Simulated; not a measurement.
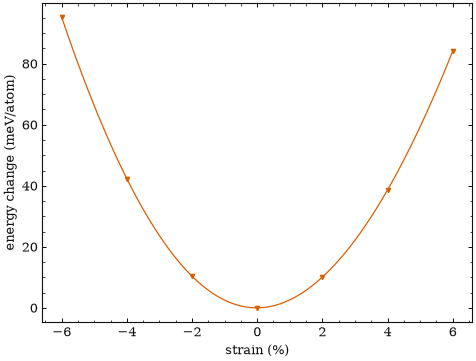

The plot gives the computed energy change against strain for TaN, space group P6_3/mmc (No. 194).

Structure:
```xyz
4
Lattice="2.9171 0.0000 0.0000 -1.4586 2.5263 0.0000 0.0000 0.0000 5.9148" Properties=species:S:1:pos:R:3 pbc="T T T"
Ta    0.0000    0.0000    0.0000
Ta    0.0000    0.0000    2.9574
N     0.0000    1.6842    1.4787
N     1.4586    0.8421    4.4361
```

Calculation: energy, stress and cell of a relaxed crystal along a series of strains, atoms and what the cell freedom names relaxed within the symmetry; stress is positive in compression; plane waves with PAW datasets, Γ-centred k mesh; energies extrapolated to zero smearing. Level: PBE, no spin polarisation.

wave cutoff 420 eV; k mesh 24×24×10; occupations Gaussian; smearing width 0.1 eV; strain kind uniaxial along c; cell freedom lengths a and b free, angles held.

From this curve and the settings, what does the calculation give for the stress zz, volume change and c/a at the same points?

The stress zz falls from 44.47 GPa at strain −6 % to −40.03 GPa at 6 %, and changes sign near 0 %. The volume change rises from −3.03 % at strain −6 % to 4.33 % at 6 %. The c/a rises from 1.8766 at strain −6 % to 2.1664 at 6 %.

```csv
strain (%),stress zz (GPa),volume change (%),c/a
-6,44.47,-3.03,1.8766
-4,30.62,-2.28,1.9293
-2,15.21,-1.22,1.9792
0,-0.13,0.00,2.0276
2,-14.55,1.37,2.0746
4,-27.74,2.80,2.1210
6,-40.03,4.33,2.1664
```

Note: given cell holds a small stress on this mesh.

Wall times with 4 atoms in the input: PBE single point, 17 s on one thread of Arm Neoverse V1; PBE cell relaxation (6 runs), 75 s to 2.7 min each on one thread of Intel Xeon Platinum 8559C (Emerald Rapids). Launch command: `dft run input.yaml --threads 1 --pin off --max-ram 2560MiB --backend cpu --events-out ev --progress --plain --runs-dir out`. Each time covers all that its run computed. The hosts were shared with other jobs. The program was a development build.
